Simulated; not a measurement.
## TaN: a failed or faulty run and its cure

System: TaN (P6/mmm, 6 atoms in the cell, total charge +0.5).
Method of run A: DFT, PBE, plane waves, PAW, no spin polarisation.

The structure derives from an entry of the Crystallography Open Database. Some settings of this run were made unusual or wrong on purpose. Text and figures count atoms from 1; the logs count them from 0 in places.

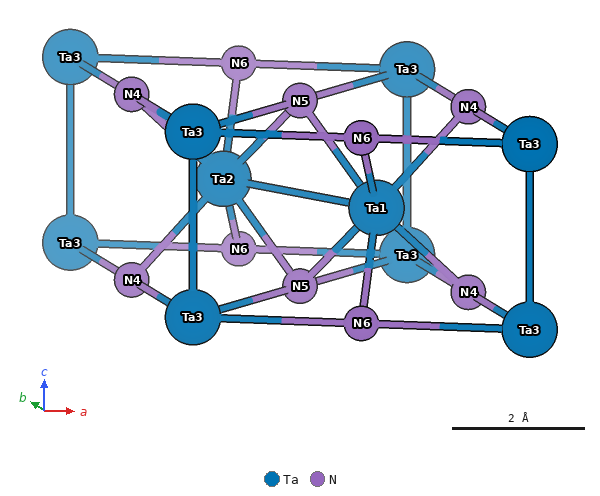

Figure 1. The structure as given in the input (ball-and-stick view of the cell of the calculation, seen slightly off an axis; atoms are numbered from 1 in the order of the input).

**The input, run A**
```yaml
crystal:
  lattice:
    - [5.191, 0.0, 0.0]
    - [-2.5955, 4.495537871, 0.0]
    - [0.0, 0.0, 2.908]
  atoms:
    - { symbol: Ta, position: [0.6666666667, 0.3333333333, 0.5] }
    - { symbol: Ta, position: [0.3333333333, 0.6666666667, 0.5] }
    - { symbol: Ta, position: [0.0, 0.0, 0.0] }
    - { symbol: "N", position: [0.0, 0.5, 0.0] }
    - { symbol: "N", position: [0.5, 0.5, 0.0] }
    - { symbol: "N", position: [0.5, 0.0, 0.0] }
hamiltonian:
  xc: pbe
  pseudopotentials: { kind: paw }
kpoints:
  mp_grid: { grid: [6, 6, 9] }
scf:
  occupations: { method: fermi_dirac, width: 0.05 }
  max_iter: 60
output:
  forces: true
  stress: true
  eigenvalues: true
total_charge: 0.5
```

Command:
```bash
dft run input.yaml --threads 2 --pin off --max-ram 5632MiB --backend cpu --events-out ev --progress --plain --runs-dir out
```

Hardware: 2 threads of Arm Neoverse V1, 24 GiB of memory available, shared host.

**Output, shortened to warnings, some set-up lines, iterations and results (run A)**
```
Basis set: ecut = 420 eV, 1287 PW (Γ), exchange–correlation on 72×72×40 points (8 copies of the dense FFT grid, shifted against one another)
Symmetry: 24 space group operations
k-points: 35 of 324
Initial density: superposition of atomic densities (neutral atoms scaled as one to the charged cell's electrons: chi_scale 0, normalization atom), corrected by the library's trained network
[...]
SCF iter   1: F=—  HF=-30962.728570 eV  |F-HF|=—  |Δ(HF+E_count)|=         —  Δρ=1.70e-2  dr2=2.57e-1  ethr=1.77e-3  ⟨swp⟩=5.9  Hψ=4788  notcnv=0  defer=1
SCF iter   2: F=—  HF=-30962.675598 eV  |F-HF|=—  |Δ(HF+E_count)|=   5.30e-2  Δρ=7.55e-3  dr2=4.67e-2  ethr=4.81e-4  ⟨swp⟩=2.1  Hψ=1612  notcnv=0  defer=26
SCF iter   3: F=—  HF=-30962.661689 eV  |F-HF|=—  |Δ(HF+E_count)|=   1.39e-2  Δρ=2.95e-3  dr2=8.50e-3  ethr=8.74e-5  ⟨swp⟩=2.9  Hψ=2144  notcnv=0  defer=30
SCF iter   4: F=—  HF=-30962.659098 eV  |F-HF|=—  |Δ(HF+E_count)|=   2.59e-3  Δρ=7.06e-4  dr2=3.09e-4  ethr=1.59e-5  ⟨swp⟩=2.9  Hψ=2002  notcnv=0  defer=30
SCF iter   5: F=—  HF=-30962.659026 eV  |F-HF|=—  |Δ(HF+E_count)|=   7.18e-5  Δρ=1.85e-4  dr2=2.60e-5  ethr=5.78e-7  ⟨swp⟩=2.2  Hψ=1558  notcnv=0  defer=30
SCF iter   6: F=—  HF=-30962.659019 eV  |F-HF|=—  |Δ(HF+E_count)|=   6.78e-6  Δρ=3.44e-5  dr2=5.61e-7  ethr=4.87e-8  ⟨swp⟩=2.1  Hψ=1734  notcnv=0  defer=32
SCF iter   7: F=-30962.659019 eV  HF=-30962.659019 eV  |F-HF|=9.28e-10  |Δ(HF+E_count)|=   1.09e-7  Δρ=7.30e-6  dr2=2.45e-8  ethr=1.87e-10  ⟨swp⟩=9.2  Hψ=5029  notcnv=0
SCF 1 converged in 7 iterations: F = -30962.659019 eV  dr2 = 2.45e-8
SCF converged after 7 iterations
Free energy (F): -30962.659019 eV
Harris-Foulkes:  -30962.659019 eV  (|F-HF|=9.28e-10)
Internal energy: -30962.626177 eV  (E = F + TS)
E sigma→0 (E₀):  -30962.642598 eV
Entropy (-TS):   -0.032842 eV (-5.474 meV/atom)
Fermi energy:    19.185050 eV
--- Per-component energies (eV) ---
  E_band       = -224.417121
  E_kinetic    = 1486.930895
  E_local      = -2067.444510  (includes V_loc(G=0)·N_el)
  E_nonlocal   = 178.295426
  E_hartree    = 706.283168
  E_xc         = -833.280674
  E_vxc        = -838.534502  (∫ρ·V_xc dr)
  E_paw        = -25571.300362  (= ΣΔE_a)
  E_vpaw       = -396.231296  (= ΣTr[D̂ρ^β])
  E_aug_tail   = 0.000891  (compensation charges beyond the density's cutoff)
  E_ewald      = -4862.111011
  E_smearing   = -0.032842  (= −TS)
  E_closure    = 0.000000  (closes the sum)
  E_deformation_potential = 13.312696  (in the stress; not in F)
  Σ components = -30962.659019   (vs F -30962.659019, Δ=0.00e0)
--- Forces (eV/Å), atoms counted from 1 ---
  atom   1  Ta     0.00000000     0.00000000     0.00000000
  atom   2  Ta    -0.00000000    -0.00000000     0.00000000
  atom   3  Ta     0.00000000     0.00000000     0.00000000
  atom   4  N      0.00000000     0.00000000     0.00000000
  atom   5  N      0.00000000    -0.00000000     0.00000000
  atom   6  N      0.00000000     0.00000000     0.00000000
  max |Σ_I F_I| component: 1.05e-29 eV/Å
--- Stress (GPa, compression-positive) ---
       13.883063      -0.000000       0.000000
        0.000000      13.883063       0.000000
        0.000000       0.000000      19.268088
  P = ⅓ Tr σ = 15.6781 GPa (156.781 kbar)
```

What went wrong, and how is the input to be mended?

Answer. This input holds a deliberate fault: a charge that the system can't hold (`total_charge`). So large a charge makes the cell unphysical, and its energy depends on the uniform background. The program still converged; that alone doesn't make its numbers results for the intended system.

A run of the same system that converges differs from this input as follows (lines with − go, lines with + come):
```diff
-  max_iter: 60
-total_charge: 0.5
```

**Output, shortened to warnings, some set-up lines, iterations and results (run B)**
```
Basis set: ecut = 420 eV, 1287 PW (Γ), exchange–correlation on 72×72×40 points (8 copies of the dense FFT grid, shifted against one another)
Symmetry: 24 space group operations
k-points: 35 of 324
Initial density: superposition of atomic densities (neutral atoms: chi_scale 0, normalization atom), corrected by the library's trained network
[...]
SCF iter   1: F=—  HF=-30953.040356 eV  |F-HF|=—  |Δ(HF+E_count)|=         —  Δρ=9.99e-3  dr2=1.12e-1  ethr=1.77e-3  ⟨swp⟩=5.8  Hψ=4773  notcnv=0  defer=1
SCF iter   2: F=—  HF=-30953.023056 eV  |F-HF|=—  |Δ(HF+E_count)|=   1.73e-2  Δρ=4.26e-3  dr2=1.77e-2  ethr=2.08e-4  ⟨swp⟩=2.1  Hψ=1613  notcnv=0  defer=18
SCF iter   3: F=—  HF=-30953.020513 eV  |F-HF|=—  |Δ(HF+E_count)|=   2.54e-3  Δρ=1.65e-3  dr2=2.03e-3  ethr=3.27e-5  ⟨swp⟩=1.9  Hψ=1211  notcnv=0  defer=18
SCF iter   4: F=—  HF=-30953.020172 eV  |F-HF|=—  |Δ(HF+E_count)|=   3.41e-4  Δρ=5.02e-4  dr2=2.25e-4  ethr=3.77e-6  ⟨swp⟩=2.1  Hψ=1549  notcnv=0  defer=18
SCF iter   5: F=—  HF=-30953.020130 eV  |F-HF|=—  |Δ(HF+E_count)|=   4.21e-5  Δρ=1.49e-4  dr2=9.38e-6  ethr=4.17e-7  ⟨swp⟩=2.0  Hψ=1612  notcnv=0  defer=18
SCF iter   6: F=—  HF=-30953.020132 eV  |F-HF|=—  |Δ(HF+E_count)|=   2.12e-6  Δρ=2.18e-5  dr2=4.02e-7  ethr=1.74e-8  ⟨swp⟩=2.7  Hψ=1988  notcnv=0  defer=22
SCF iter   7: F=-30953.020132 eV  HF=-30953.020132 eV  |F-HF|=8.44e-9  |Δ(HF+E_count)|=   3.43e-8  Δρ=3.84e-6  dr2=1.40e-8  ethr=1.85e-10  ⟨swp⟩=7.9  Hψ=4681  notcnv=0
SCF 1 converged in 7 iterations: F = -30953.020132 eV  dr2 = 1.40e-8
SCF converged after 7 iterations
Free energy (F): -30953.020132 eV
Harris-Foulkes:  -30953.020132 eV  (|F-HF|=8.44e-9)
Internal energy: -30953.014794 eV  (E = F + TS)
E sigma→0 (E₀):  -30953.017463 eV
Entropy (-TS):   -0.005338 eV (-0.890 meV/atom)
Fermi energy:    19.472768 eV
--- Per-component energies (eV) ---
  E_band       = -215.253559
  E_kinetic    = 1500.259945
  E_local      = -2067.357871  (includes V_loc(G=0)·N_el)
  E_nonlocal   = 180.616414
  E_hartree    = 707.837965
  E_xc         = -839.372593
  E_vxc        = -846.456535  (∫ρ·V_xc dr)
  E_paw        = -25572.888537  (= ΣΔE_a)
  E_vpaw       = -397.992812  (= ΣTr[D̂ρ^β])
  E_aug_tail   = 0.000896  (compensation charges beyond the density's cutoff)
  E_ewald      = -4862.111011
  E_smearing   = -0.005338  (= −TS)
  E_closure    = 0.000000  (closes the sum)
  Σ components = -30953.020132   (vs F -30953.020132, Δ=0.00e0)
--- Forces (eV/Å), atoms counted from 1 ---
  atom   1  Ta     0.00000000     0.00000000     0.00000000
  atom   2  Ta    -0.00000000    -0.00000000     0.00000000
  atom   3  Ta     0.00000000     0.00000000     0.00000000
  atom   4  N      0.00000000     0.00000000     0.00000000
  atom   5  N      0.00000000    -0.00000000     0.00000000
  atom   6  N     -0.00000000    -0.00000000     0.00000000
  max |Σ_I F_I| component: 1.18e-30 eV/Å
--- Stress (GPa, compression-positive) ---
        8.824181       0.000000       0.000000
        0.000000       8.824181       0.000000
        0.000000       0.000000      11.222650
  P = ⅓ Tr σ = 9.6237 GPa (96.237 kbar)
```

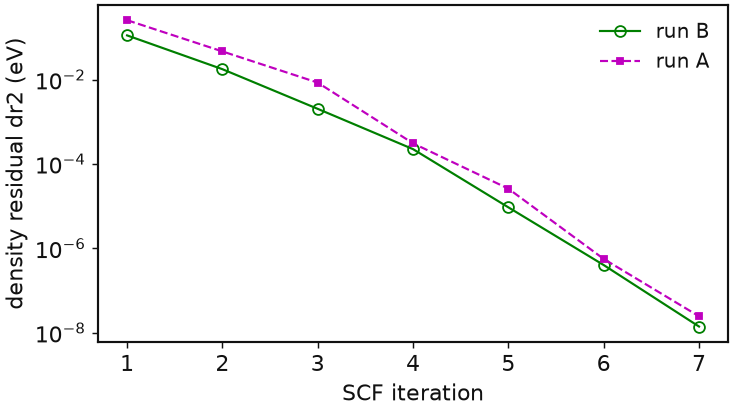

Figure 2. Convergence of the two runs: density residual dr2 against the SCF iteration. Run B takes 7 iterations in all, and run A takes 7.

**The two runs side by side**

| quantity | run A | run B |
| --- | --- | --- |
| outcome | converged | converged |
| free energy per atom (eV) | −5160.4432 | −5158.8367 |
| energy per atom, smearing taken to zero (eV) | −5160.4404 | −5158.8362 |
| gap on the mesh (eV) | 0.00 | 0.00 |
| pressure (GPa) | 15.68 | 9.62 |
| largest force (eV/Å) | 0.000 | 0.000 |
| SCF iterations | 7 | 7 |
| irreducible k-points | 35 | 35 |
| plane waves at Γ | 1287 | 1287 |
| wall time (shared host) | 2.6 s | 2.3 s |

The total energies belong to different systems, so their difference says nothing on which is more stable or more accurate. The pressure goes from 15.68 to 9.62 GPa. A charged cell is computed with a uniform neutralising background, so its energy and pressure depend on the cell and aren't those of a real crystal. The number of SCF iterations is the same.

Notes on run B: Spin–orbit coupling is left out, which matters for Ta. The cell is under a pressure of 9.6 GPa at this level, so it is not at its volume of zero pressure.
